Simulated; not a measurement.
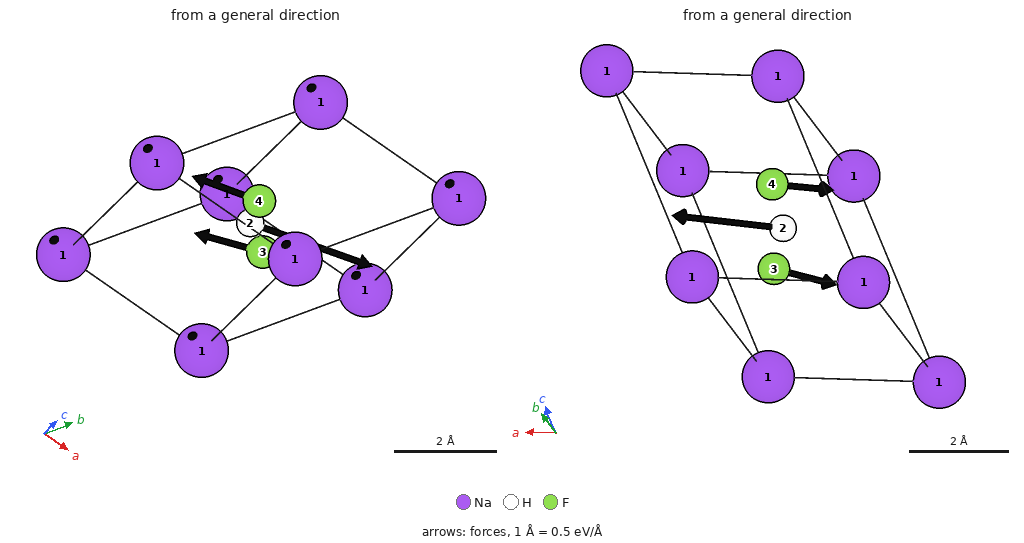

Shown here is a spheres-only view of the crystal, taken from two general directions. The edges of the cell (the run's own, in a reduced setting) are marked. The arrows are the computed forces on the atoms.

System: NaHF₂. Electronic-structure method: DFT PBEsol, scalar-relativistic, plane waves, PAW. Parameters: plane waves up to 420 eV, k-points about 0.24 Å⁻¹ apart, Gaussian smearing of 0.02 eV, no spin polarisation.

Are the atoms in equilibrium?

No. The atoms still feel forces of up to about 1.2 eV/Å, far above a usual threshold of 0.01 to 0.03 eV/Å.

Find the atom with the largest force.

H2, about 1.2 eV/Å.

The initial geometry was a structure as deposited in the Crystallography Open Database. The cell was then strained or its atoms displaced on purpose. The program was used for an electronic-structure calculation on it.

Timing: the PBEsol single point behind this (4 atoms in its input) took 23 s (wall time) on one thread of Arm Neoverse V2, with a peak memory of 0.52 GiB. The host was shared, and the program was a development build.
